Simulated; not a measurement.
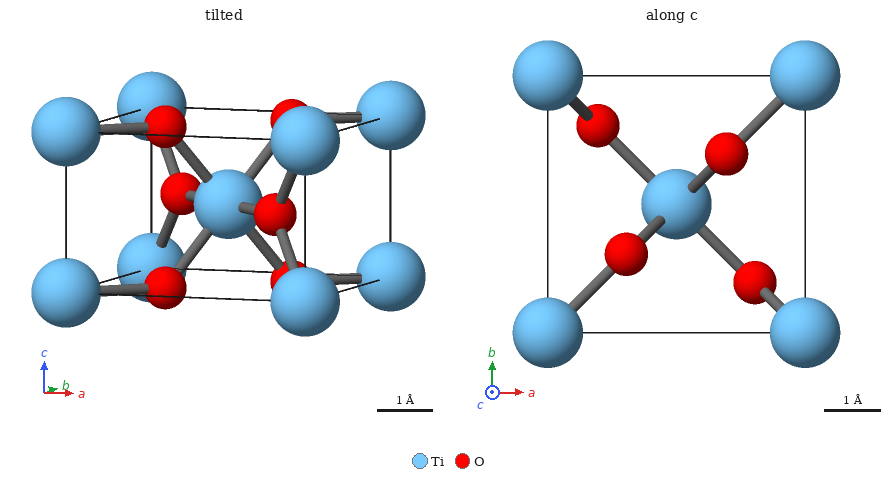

Crystal structure, ball-and-stick style, seen slightly off an axis and along the c axis. Lines trace the edges of the conventional unit cell. Cell: a = 4.64 Å, b = 4.64 Å, c = 2.96 Å, α = 90.00°, β = 90.00°, γ = 90.00°.

It goes back to a structure as deposited in the Crystallography Open Database. Earlier steps of the study, as a rule a relaxation of our own, may have changed the cell and positions, so they can lie some per cent off the listed ones. It went into a calculation with the program.

In words:

Its composition is TiO₂. It is primitive tetragonal, space group P4_2/mnm (No. 136). The prototype is rutile. In the cell are 2 Ti, 4 O, which makes 2 formula units. Around each Ti lie six O in a distorted octahedral arrangement at about 2.0 Å. O bonds to three Ti at about 2.0 Å. Some metal-metal contacts may not be counted. The bonds build a three-dimensional framework.

Run with DFT PBE, scalar-relativistic, plane waves, PAW and these settings: a basis cut at 420 eV, 6×6×10 k-mesh, Gaussian smearing of 0.02 eV, no spin polarisation.

How large a gap does the method give, if there is one?

A semiconductor at this level, with a gap of 1.86 eV, direct.

What does a Bader analysis give?

Ti +2.28 e; O -1.14 e.

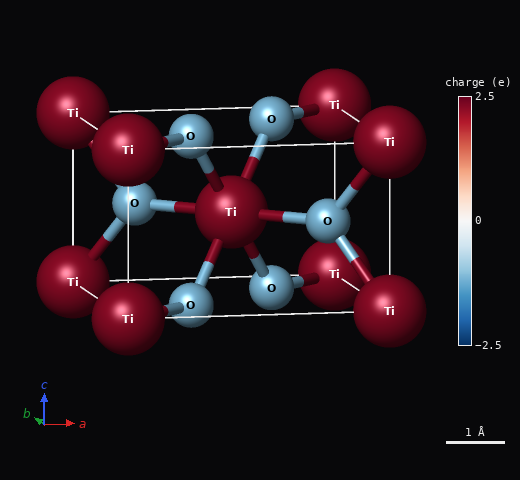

The atoms coloured by those charges. The run's cell of 6 atoms is drawn.

Is the structure in equilibrium?

Yes. All forces vanish to within 0.01 eV/Å. The pressure is 0.0 GPa, close to zero.
